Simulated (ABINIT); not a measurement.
## Geometry relaxation of AlCo (part 1 of 3)

AlCo (Pm-3m, 2 atoms in the cell), computed with Kohn-Sham DFT of a periodic cell, PW91, DFT+U, unnamed-code PAW PBE default generated set, frozen core, spin-polarised (ABINIT 10.8.3).

The structure derives from a Materials Project entry.

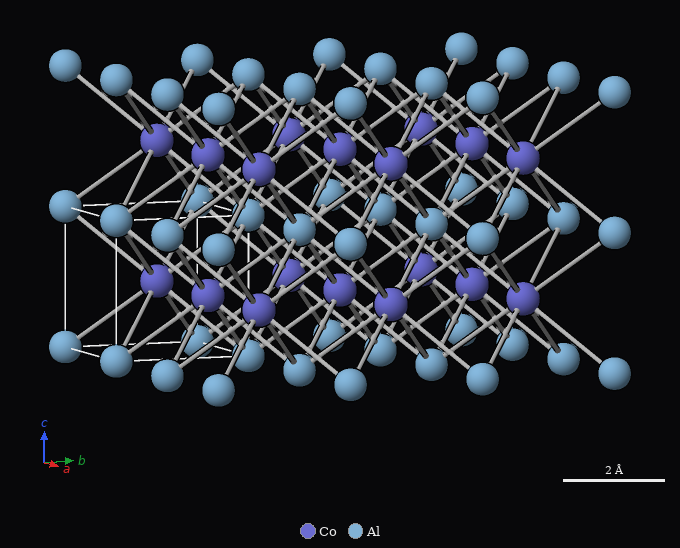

Fig. 1: The starting structure (ball-and-stick view of the cell of the calculation, repeated 3 × 3 × 2, seen slightly off an axis). An atom can appear more than once, as a periodic image. Near neighbours in the periodic cell (some may lie outside the picture): Co has 8 Al at 2.44 Å; Al has 8 Co at 2.44 Å.

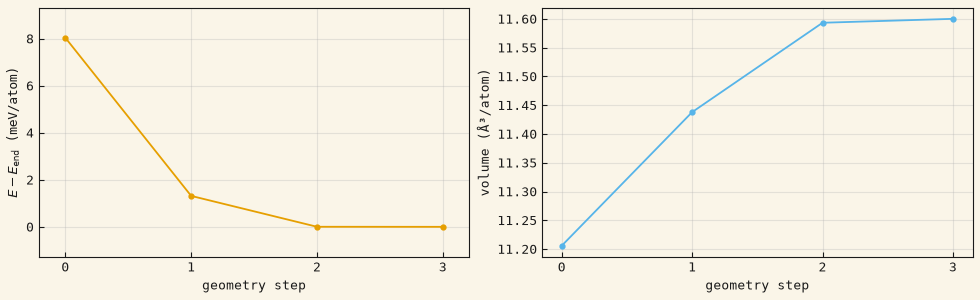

Fig. 2: Progress of the relaxation, step by step (steps are counted from 0).

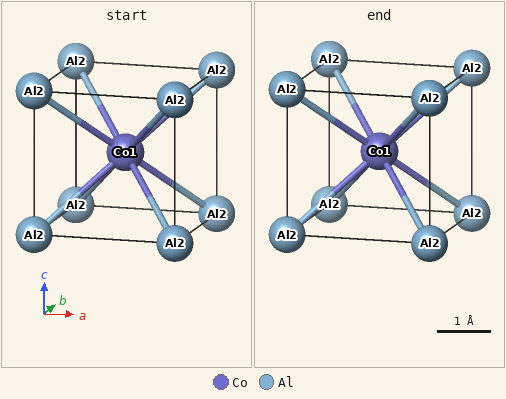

Fig. 3: Before (left) and after (right) the relaxation, at one scale (ball-and-stick view of the cell of the calculation, seen slightly off an axis). After 3 geometry steps the energy has fallen by 8.0 meV per atom. All forces vanish by symmetry, so only the cell relaxes. The atoms keep their places relative to the cell (all moves are under 0.005 Å). The drawn cell changes as follows: a = b = c 2.819 → 2.852 Å (+1.2 %); the volume changes by +3.5 %. Among the contacts that change: Co1–Al2 2.442 → 2.470 Å. The space group stays Pm-3m (No. 221). (Atoms are counted from 1 in the order of the input.)

These pictures come from the run below.

## Input file
```
# Pseudopotentials
pp_dirpath "./"
pseudos "Co.GGA_PBE-dft.xml, Al.GGA_PBE-dft.xml"

# Structure
acell 2.81940321 2.81940321 2.81940321 Angstrom
rprim
     1.0000000000     0.0000000000     0.0000000000
     0.0000000000     1.0000000000     0.0000000000
     0.0000000000     0.0000000000     1.0000000000
ntypat 2
znucl 27 13
natom 2
typat 1 2
chkprim 0
chksymtnons 0
tolsym 1.0e-6
xred
            1/2            1/2            1/2
            0.0            0.0            0.0

# Plane-wave basis
ecut 16.0
pawecutdg 32.0
pawxcdev 0
pawovlp -1
ecutsm 0.5

# k points
kptopt 1
ngkpt 7 7 7
nshiftk 1
shiftk 0.0 0.0 0.0

# Exchange and correlation
ixc -109134

# Bands and occupations
nband 15
occopt 3
tsmear 0.00183747

# Spin
nsppol 2
spinat
     0.0000000000     0.0000000000     2.0000000000
     0.0000000000     0.0000000000     0.0000000000

# DFT+U
usepawu 2
lpawu 2 -1
upawu 5.0 0.0 eV
jpawu 0.0 0.0 eV

# SCF cycle
nstep 80
tolvrs 1.0e-10

# Output
iomode 3
prteig 0
prtebands 0
prtwf 0
prtden 0

# Relaxation
ionmov 2
optcell 2
ntime 50
tolmxf 2.0e-5
dilatmx 1.08
```

Launched with:
```bash
abinit run.abi > log 2>&1
```

## What the program printed
```
.Version 10.8.3 of ABINIT
 Symmetries : space group Pm -3 m (#221); Bravais cP (primitive cubic)
================================================================================
 Values of the parameters that define the memory need of the present run
     intxc =       0    ionmov =       2      iscf =      17    lmnmax =      31
     lnmax =       9     mgfft =      24  mpssoang =       4    mqgrid =    3001
     natom =       2  nloc_mem =       2    nspden =       2   nspinor =       1
    nsppol =       2      nsym =      48    n1xccc =       1    ntypat =       2
    occopt =       3   xclevel =       2
       mpw =         591          nfft =       13824          nkpt =          20
 PAW method is used; the additional fine FFT grid is defined by:
   mgfftf=        30    nfftf =     27000
================================================================================
================================================================================

--------------------------------------------------------------------------------
------------- Echo of variables that govern the present computation ------------
--------------------------------------------------------------------------------
 -outvars: echo values of preprocessed input variables --------
            acell      5.3278999054E+00  5.3278999054E+00  5.3278999054E+00 Bohr
              amu      5.89332000E+01  2.69815390E+01
          chkprim           0
      chksymtnons           0
          dilatmx      1.08000000E+00
             ecut      1.60000000E+01 Hartree
           ecutsm      5.00000000E-01 Hartree
           ionmov           2
              ixc     -109134
         kptrlatt        7    0    0      0    7    0      0    0    7
          kptrlen      3.72952993E+01
            lpawu           2      -1
            natom           2
            nband          15
            ngfft          24      24      24
          ngfftdg          30      30      30
             nkpt          20
           nspden           2
           nsppol           2
            nstep          80
             nsym          48
            ntime          50
           ntypat           2
           occopt           3
          optcell           2
        pawecutdg      3.20000000E+01 Hartree
          pawovlp     -1.0000000000E+00
         pawxcdev           0
           prtden           0
        prtebands           0
           prteig           0
            prtwf           0
          spgroup         221
           spinat      0.0000000000E+00  0.0000000000E+00  2.0000000000E+00
                       0.0000000000E+00  0.0000000000E+00  0.0000000000E+00
           tolmxf      2.00000000E-05
           tolsym      1.00000000E-06
           tolvrs      1.00000000E-10
           tsmear      1.83747000E-03 Hartree
            typat      1  2
            upawu      1.83746611E-01  0.00000000E+00 Hartree
          usepawu           2
           useylm           1
           xangst      1.4097016050E+00  1.4097016050E+00  1.4097016050E+00
                       0.0000000000E+00  0.0000000000E+00  0.0000000000E+00
            xcart      2.6639499527E+00  2.6639499527E+00  2.6639499527E+00
                       0.0000000000E+00  0.0000000000E+00  0.0000000000E+00
             xred      5.0000000000E-01  5.0000000000E-01  5.0000000000E-01
                       0.0000000000E+00  0.0000000000E+00  0.0000000000E+00
            znucl       27.00000   13.00000

================================================================================

 chkinp: Checking input parameters for consistency.

================================================================================
== DATASET  1 ==================================================================

--- !DatasetInfo
iteration_state: {dtset: 1, }
dimensions: {natom: 2, nkpt: 20, mband: 15, nsppol: 2, nspinor: 1, nspden: 2, mpw: 591, }
cutoff_energies: {ecut:  16.0, pawecutdg:  32.0, }
electrons: {nelect:   2.00000000E+01, charge:   0.00000000E+00, occopt:   3.00000000E+00, tsmear:   1.83747000E-03, }
meta: {optdriver: 0, ionmov: 2, optcell: 2, iscf: 17, paral_kgb: 0, }
...

 Real(R)+Recip(G) space primitive vectors, cartesian coordinates (Bohr,Bohr^-1):
 R(1)=  5.3278999  0.0000000  0.0000000  G(1)=  0.1876912  0.0000000  0.0000000
 R(2)=  0.0000000  5.3278999  0.0000000  G(2)=  0.0000000  0.1876912  0.0000000
 R(3)=  0.0000000  0.0000000  5.3278999  G(3)=  0.0000000  0.0000000  0.1876912
 Unit cell volume ucvol=  1.5124052E+02 bohr^3
 Angles (23,13,12)=  9.00000000E+01  9.00000000E+01  9.00000000E+01 degrees

 Coarse grid specifications (used for wave-functions):

 getcut: wavevector=  0.0000  0.0000  0.0000  ngfft=  24  24  24
         ecut(hartree)=     18.662   => boxcut(ratio)=   2.31636

 getcut : COMMENT -
  Note that boxcut > 2.2 ; recall that boxcut=Gcut(box)/Gcut(sphere) = 2
  is sufficient for exact treatment of convolution.
  Such a large boxcut is a waste : you could raise ecut
  e.g. ecut=   25.033417 Hartrees makes boxcut=2

 Fine grid specifications (used for densities):

 getcut: wavevector=  0.0000  0.0000  0.0000  ngfft=  30  30  30
         ecut(hartree)=     37.325   => boxcut(ratio)=   2.04739

--- Pseudopotential description ------------------------------------------------
- pspini: atom type   1  psp file is ./Co.GGA_PBE-dft.xml
 Pseudopotential format is: paw10
 basis_size (lnmax)=  9 (lmn_size= 31), orbitals=   0   0   0   1   1   2   2   2   3
 Spheres core radius: rc_sph= 2.62860904
 Shapefunction is NUMERIC type: directly read from atomic data file
 Radius for shape functions =  2.62860904
 Compensation charge density is not taken into account in XC energy/potential

- pspini: atom type   2  psp file is ./Al.GGA_PBE-dft.xml
 Pseudopotential format is: paw10
 basis_size (lnmax)=  5 (lmn_size= 13), orbitals=   0   0   1   1   2
 Spheres core radius: rc_sph= 2.63805767
 Shapefunction is NUMERIC type: directly read from atomic data file
 Radius for shape functions =  2.63805767
 Compensation charge density is not taken into account in XC energy/potential

   6.94009463E+02                                ecore*ucvol(ha*bohr**3)
--------------------------------------------------------------------------------

 ******************************************
 DFT+U Method used: AMF
 ******************************************

================================================================================

=== [ionmov= 2] Broyden-Fletcher-Goldfarb-Shanno method (forces)
================================================================================

--- Iteration: ( 1/50) Internal Cycle: (1/1)
--------------------------------------------------------------------------------

---SELF-CONSISTENT-FIELD CONVERGENCE--------------------------------------------

--- !BeginCycle
iteration_state: {dtset: 1, itime: 1, icycle: 1, }
solver: {iscf: 17, nstep: 80, nline: 4, wfoptalg: 10, }
tolerances: {tolvrs: 1.00E-10, }
...

     iter   Etot(hartree)      deltaE(h)  residm     nres2   difmagsph maxmagsph
 ETOT  1  -147.07282654938    -1.471E+02 7.780E+00 3.609E+01 2.413E-01 2.413E-01
 ETOT  2  -148.78777432332    -1.715E+00 3.156E-01 2.770E+02 1.567E-01 2.257E-01
 ETOT  3  -148.63774560326     1.500E-01 2.854E-01 1.694E+01 5.740E-02 2.830E-01
 ETOT  4  -148.70166647393    -6.392E-02 1.513E-01 4.004E+01 1.391E-01 1.439E-01
 ETOT  5  -148.67625583971     2.541E-02 1.258E-02 2.943E+00 6.082E-02 1.554E-01
 ETOT  6  -148.68015254206    -3.897E-03 1.239E-02 3.394E-01 1.460E-02 1.408E-01
 ETOT  7  -148.68044009684    -2.876E-04 1.289E-03 8.132E-02 1.872E-02 1.221E-01
 ETOT  8  -148.68044862855    -8.532E-06 8.709E-04 3.273E-02 2.620E-02 9.588E-02
 ETOT  9  -148.68046183108    -1.320E-05 5.294E-04 4.258E-03 1.314E-02 8.273E-02
 ETOT 10  -148.68053117170    -6.934E-05 4.548E-04 5.828E-02 2.063E-02 6.210E-02
 ETOT 11  -148.68049388547     3.729E-05 2.480E-04 4.110E-04 4.300E-04 6.169E-02
 ETOT 12  -148.68049485603    -9.706E-07 1.475E-04 5.111E-04 2.250E-03 5.944E-02
 ETOT 13  -148.68049473145     1.246E-07 1.029E-04 4.442E-05 1.295E-03 6.073E-02
 ETOT 14  -148.68049472653     4.917E-09 9.789E-05 4.623E-06 2.128E-04 6.094E-02
 ETOT 15  -148.68049472693    -3.983E-10 5.085E-05 2.429E-06 1.157E-05 6.095E-02
 ETOT 16  -148.68049472583     1.103E-09 4.894E-05 3.436E-07 2.519E-05 6.097E-02
 ETOT 17  -148.68049472575     7.768E-11 2.579E-05 4.320E-09 2.302E-05 6.095E-02
 ETOT 18  -148.68049472578    -2.967E-11 2.486E-05 1.425E-08 1.858E-06 6.095E-02
 ETOT 19  -148.68049472577     9.550E-12 1.317E-05 2.178E-09 1.561E-06 6.095E-02
 ETOT 20  -148.68049472577     4.263E-13 1.271E-05 4.029E-12 3.377E-07 6.095E-02

 At SCF step   20       nres2   =  4.03E-12 < tolvrs=  1.00E-10 =>converged.

 Cartesian components of stress tensor (hartree/bohr^3)
  sigma(1 1)= -2.28659745E-04  sigma(3 2)=  0.00000000E+00
  sigma(2 2)= -2.28659745E-04  sigma(3 1)=  0.00000000E+00
  sigma(3 3)= -2.28659745E-04  sigma(2 1)=  0.00000000E+00

--- !ResultsGS
iteration_state: {dtset: 1, itime: 1, icycle: 1, }
comment   : Summary of ground state results
lattice_vectors:
- [  5.3278999,   0.0000000,   0.0000000, ]
- [  0.0000000,   5.3278999,   0.0000000, ]
- [  0.0000000,   0.0000000,   5.3278999, ]
lattice_lengths: [   5.32790,    5.32790,    5.32790, ]
lattice_angles: [ 90.000,  90.000,  90.000, ] # degrees, (23, 13, 12)
lattice_volume:   1.5124052E+02
convergence: {deltae:  4.263E-13, res2:  4.029E-12, residm:  1.271E-05, diffor: null, }
etotal    :  -1.48680495E+02
entropy   :   0.00000000E+00
fermie    :   3.37593711E-01
cartesian_stress_tensor: # hartree/bohr^3
- [ -2.28659745E-04,   0.00000000E+00,   0.00000000E+00, ]
- [  0.00000000E+00,  -2.28659745E-04,   0.00000000E+00, ]
- [  0.00000000E+00,   0.00000000E+00,  -2.28659745E-04, ]
pressure_GPa:   6.7274E+00
xred      :
- [  5.0000E-01,   5.0000E-01,   5.0000E-01, Co]
- [  0.0000E+00,   0.0000E+00,   0.0000E+00, Al]
cartesian_forces: # hartree/bohr
- [ -0.00000000E+00,  -0.00000000E+00,  -0.00000000E+00, ]
- [ -0.00000000E+00,  -0.00000000E+00,  -0.00000000E+00, ]
force_length_stats: {min:   0.00000000E+00, max:   0.00000000E+00, mean:   0.00000000E+00, }
...

 Integrated electronic and magnetization densities in atomic spheres:
 ------------------------------------------------------------------------------------------------------------
 Radius=ratsph(iatom), smearing ratsm=  0.0000. Diff(up-dn)=approximate z local magnetic moment.
    Atom    Radius    up_density   dn_density  Total(up+dn)  Diff(up-dn)
    1 Co   2.62861     8.710916     8.649966     17.360882     0.060950
    2 Al   2.63806     1.382912     1.400482      2.783393    -0.017570
```
